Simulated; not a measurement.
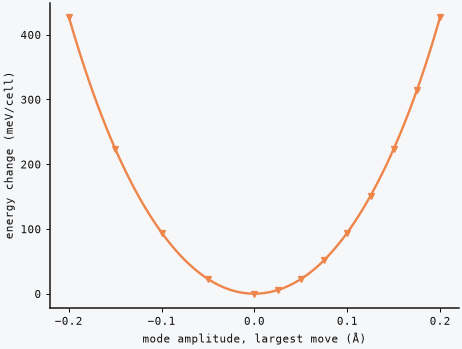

The picture above shows the energy change against mode amplitude for W₃N₄, space group Pm-3m (No. 221).

Cell as given: a = 4.216 Å, b = 4.216 Å, c = 4.216 Å, α = 90.00°, β = 90.00°, γ = 90.00°; 7 atoms.

How it was computed, with an electronic-structure code: a normal mode of the cell frozen into a crystal at growing amplitude, by plane-wave density functional theory with PAW datasets, free energies less that of the undisturbed cell; scalar-relativistic. Level: PBE, no spin polarisation.

```tsv
setting	value
wave cutoff	420 eV
k mesh	10×10×10
occupations	Gaussian
smearing width	0.15 eV
k shift	(0, 0, 0) (mesh steps)
start	relaxed
```

The points at mode amplitude −0.15, −0.05, 0.1 and 0.2 follow from computed ones by symmetry.

Give the values behind the plot as a table.

| mode amplitude, largest move (Å) | energy change (meV/cell) |
| --- | --- |
| −0.200 | 427.6 |
| −0.150 | 223.8 |
| −0.100 | 94.4 |
| −0.050 | 22.6 |
| 0.000 | 0.0 |
| 0.025 | 5.6 |
| 0.050 | 22.6 |
| 0.075 | 51.8 |
| 0.100 | 94.4 |
| 0.125 | 151.3 |
| 0.150 | 223.8 |
| 0.175 | 314.5 |
| 0.200 | 427.6 |

Timing: 9 of the runs behind this (PBE single point; inputs of 7 atoms) took 8.1 to 48 s of wall time each (median 28 s), on 2 threads of Intel Xeon at 2.5 GHz (Skylake/Cascade Lake). The hosts were shared, so the times are rough. The program was a development build.
